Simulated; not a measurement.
**Field-gradient calculation, with input and output: FePO$_{4}$ (part 3 of 3)**

The same run, continued: FePO$_{4}$ (P3₁21, 18 atoms in the cell); DFT, PBE, plane waves, PAW, Ueff = 8 eV on Fe d, spin-polarised; cutoff 420 eV, 6×6×2 k-mesh, Fermi–Dirac smearing of 0.02 eV, collinear spins. The structure derives from an entry of the Crystallography Open Database.

Geometry of the input (Å; fractional positions):
```
5.0270  0.0000  0.0000
-2.5135  4.3535  0.0000
0.0000  0.0000  11.2340
Fe 0.4578  0.0000  0.3333
Fe -0.0000  0.4578  0.6667
Fe 0.5422  0.5422  0.0000
P  0.4562  0.0000  0.8333
P  0.0000  0.4562  0.1667
P  0.5438  0.5438  0.5000
O  0.4140  0.3160  0.3965
O  0.6840  0.0980  0.7298
O  0.9020  0.5860  0.0632
O  0.3160  0.4140  0.6035
O  0.0980  0.6840  0.2702
O  0.5860  0.9020  0.9368
O  0.4120  0.2650  0.8751
O  0.7350  0.1470  0.2084
O  0.8530  0.5880  0.5418
O  0.2650  0.4120  0.1249
O  0.1470  0.7350  0.7916
O  0.5880  0.8530  0.4582
```

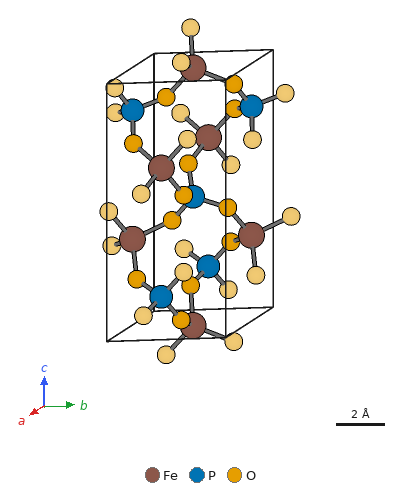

*The structure as given in the input (ball-and-stick view of the cell of the calculation, seen slightly off an axis; neighbours outside the cell are drawn fainter).*

## The program's output, continued
```
  k-point 2 ↑: bands = ["-88.3405", "-88.3405", "-88.3405", "-54.3462", "-54.3462", "-54.3462", "-54.2512", "-54.2512", "-54.2512", "-54.2270", "-54.2270", "-54.2270", "-16.9953", "-16.9047", "-16.9025", "-14.5823", "-14.5785", "-14.5333", "-14.4843", "-14.4790", "-14.4651", "-14.4504", "-14.4377", "-14.3690", "-6.5542", "-6.4924", "-6.1356", "-5.9149", "-5.8971", "-5.8661", "-5.8014", "-5.7186", "-5.6832", "-5.5384", "-5.5206", "-5.5100", "-5.5009", "-5.4853", "-5.4782", "-4.6377", "-3.6065", "-3.3963", "-2.1208", "-1.9472", "-1.5417", "-1.3298", "-1.2383", "-1.1229", "-0.9907", "-0.6879", "-0.6599", "0.6834", "0.7412", "0.8502", "0.9338", "1.0021", "1.0731", "1.1880", "1.4334", "1.6308", "1.7405", "1.7971", "1.8899", "2.1451", "2.2273", "2.2952", "2.6707", "2.7003", "2.7533", "2.8645", "3.0102", "3.0879", "3.1569", "3.3323", "3.3507", "9.0814", "10.6762", "10.7273", "12.7532", "12.7789", "12.9282", "13.0914", "13.2156", "13.4928", "13.5943", "14.0318", "14.3009", "14.4796", "14.5710", "14.9000", "15.0405", "15.0901", "15.2242"]
  k-point 13 ↓: bands = ["-83.1731", "-83.1731", "-83.1731", "-49.2756", "-49.2756", "-49.2756", "-49.2157", "-49.2157", "-49.2157", "-49.2077", "-49.2077", "-49.2076", "-16.6393", "-16.6307", "-16.6307", "-14.3862", "-14.3012", "-14.3012", "-14.1766", "-14.1766", "-14.1098", "-14.0849", "-14.0849", "-14.0739", "-4.3468", "-4.3468", "-4.1630", "-2.4671", "-2.4671", "-2.3555", "-1.9728", "-1.8404", "-1.8232", "-1.8232", "-1.6690", "-1.6690", "0.3537", "0.4564", "0.4564", "0.5498", "0.5498", "0.7294", "1.0215", "1.0215", "1.1278", "1.1791", "1.1791", "1.3109", "1.6238", "1.6238", "1.8328", "2.3912", "2.4387", "2.4387", "2.6599", "2.7859", "2.8670", "2.8670", "3.0432", "3.0432", "6.8356", "6.8772", "6.8772", "7.0184", "7.0184", "7.0248", "7.1054", "7.1054", "7.1568", "7.2022", "7.2176", "7.2176", "7.3303", "7.3303", "7.4899", "12.3124", "12.3124", "12.4033", "12.5199", "12.6436", "12.6436", "13.2445", "13.6848", "13.6848", "14.0947", "14.1462", "14.1462", "14.5003", "14.7629", "14.7629", "14.8696", "14.8806", "14.8806"]
Occupation matrices written to [file]
--- Löwdin populations: 18 sites ---
  site symbol       q [e]    m [muB]
     0     Fe     14.1613     4.2287
     1     Fe     14.1613     4.2287
     2     Fe     14.1613     4.2287
     3      P      2.7849     0.0188
     4      P      2.7849     0.0188
     5      P      2.7849     0.0188
     6      O      6.8786     0.1738
     7      O      6.8786     0.1738
     8      O      6.8786     0.1738
     9      O      6.8786     0.1738
    10      O      6.8786     0.1738
    11      O      6.8786     0.1738
    12      O      6.8771     0.1734
    13      O      6.8771     0.1734
    14      O      6.8771     0.1734
    15      O      6.8771     0.1734
    16      O      6.8771     0.1734
    17      O      6.8771     0.1734
  spilling = 0.012055 (of n_electrons = 135.000000)
```

## File populations.tsv
```
# site	symbol	l	j	q_up	q_dn
# orbitals = lowdin
# n_electrons = 135.000000
# spilling = 0.012055
# projection_atom_Fe: [Ne] 3s2 3p6 3d6 4s2
# projection_atom_P: [Ne] 3s2 3p3
# projection_atom_O: [He] 2s2 2p4
0	Fe	0_3S	-	0.995021	0.995518
0	Fe	0_4S	-	0.225755	0.206237
0	Fe	1_3P	-	2.997574	2.996611
0	Fe	2_3D	-	4.976659	0.767905
1	Fe	0_3S	-	0.995021	0.995518
1	Fe	0_4S	-	0.225755	0.206237
1	Fe	1_3P	-	2.997574	2.996611
1	Fe	2_3D	-	4.976659	0.767905
2	Fe	0_3S	-	0.995021	0.995518
2	Fe	0_4S	-	0.225755	0.206237
2	Fe	1_3P	-	2.997574	2.996611
2	Fe	2_3D	-	4.976659	0.767905
3	P	0_3S	-	0.381132	0.378415
3	P	1_3P	-	1.020722	1.004634
4	P	0_3S	-	0.381132	0.378415
4	P	1_3P	-	1.020722	1.004634
5	P	0_3S	-	0.381132	0.378415
5	P	1_3P	-	1.020722	1.004634
6	O	0_2S	-	0.869983	0.849556
6	O	1_2P	-	2.656208	2.502803
7	O	0_2S	-	0.869983	0.849556
7	O	1_2P	-	2.656208	2.502803
8	O	0_2S	-	0.869983	0.849556
8	O	1_2P	-	2.656208	2.502803
9	O	0_2S	-	0.869983	0.849556
9	O	1_2P	-	2.656208	2.502803
10	O	0_2S	-	0.869983	0.849556
10	O	1_2P	-	2.656208	2.502803
11	O	0_2S	-	0.869983	0.849556
11	O	1_2P	-	2.656208	2.502803
12	O	0_2S	-	0.870012	0.848397
12	O	1_2P	-	2.655260	2.503451
13	O	0_2S	-	0.870012	0.848397
13	O	1_2P	-	2.655260	2.503451
14	O	0_2S	-	0.870012	0.848397
14	O	1_2P	-	2.655260	2.503451
15	O	0_2S	-	0.870012	0.848397
15	O	1_2P	-	2.655260	2.503451
16	O	0_2S	-	0.870012	0.848397
16	O	1_2P	-	2.655260	2.503451
17	O	0_2S	-	0.870012	0.848397
17	O	1_2P	-	2.655260	2.503451
```

## Results in brief

| quantity | value |
| --- | --- |
| outcome | converged |
| space group (tolerance 0.01 Å) | P3₁21 (152) |
| electrons treated | 135 |
| free energy | −22511.9629 eV |
| Fermi energy | 5.102 eV |
| gap on the k-point mesh | 3.21 eV |
| net moment of the cell | 15.00 μB |
| integrated absolute moment | 15.02 μB |
| pressure | 8.84 GPa |
| field gradient V_zz (10²¹ V/m²) | Fe 3.63, Fe 3.63, Fe 3.63, P −0.35, P −0.35, P −0.35, O 9.65, O 9.65 (the first 8 of 18 sites) |
| largest force (length of the vector) | 0.686 eV/Å |
| hardware | 4 threads of Intel Xeon (Granite Rapids), 64 GiB of memory available, shared host |
| wall time | 18 s (CPU time 67 s) |
| peak memory | 1.2 GiB |

Settings noted for this run: hamiltonian.hubbard = {"sites": [{"species": "Fe", "l": "d", "u_eff": 8.0}], "double_counting": "fll"}. The electronic state found may not be the lowest one. The program warns: another magnetic order may lie lower. The cell is under a pressure of 8.8 GPa at this level, so it is not at its volume of zero pressure.
